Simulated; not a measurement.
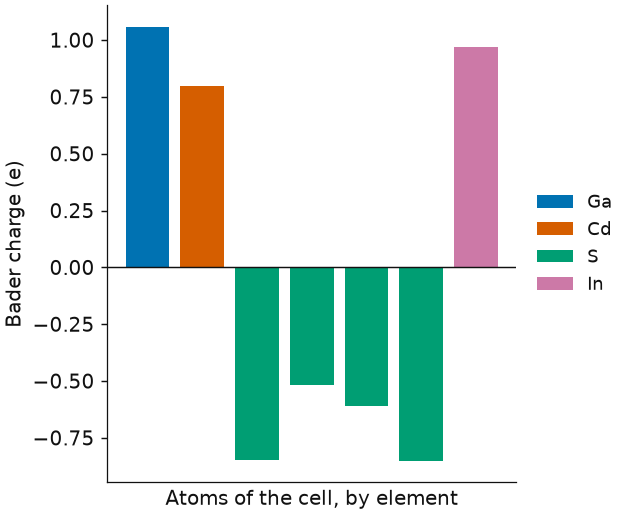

Describe the figure.

Bader charges of the atoms (positive: electrons lost). System: CdInGaS4, space group P3m1 (No. 156), 7 atoms in the cell, a database entry, rescaled. Level of theory: DFT with PBE, PAW plane waves, no spin polarisation, 10×10×3 k mesh, 420 eV cutoff, Fermi-Dirac smearing of 0.1 eV.

The Bader charges are Ga +1.06 e, In +0.97 e, Cd +0.80 e and S from −0.85 to −0.52 e. Summed over the cell, Ga gives up most (1.1 e) and S takes most (2.8 e). The charges of the S atoms differ by up to 0.33 e, so they sit on unlike sites.

The atoms aren't at rest in this cell (largest force 3.1 eV/Å), so the relaxed material can differ.

Run time: the run behind this (7 atoms in its input) took 2.3 min of wall time on one thread (processor not recorded). The program was a development build.
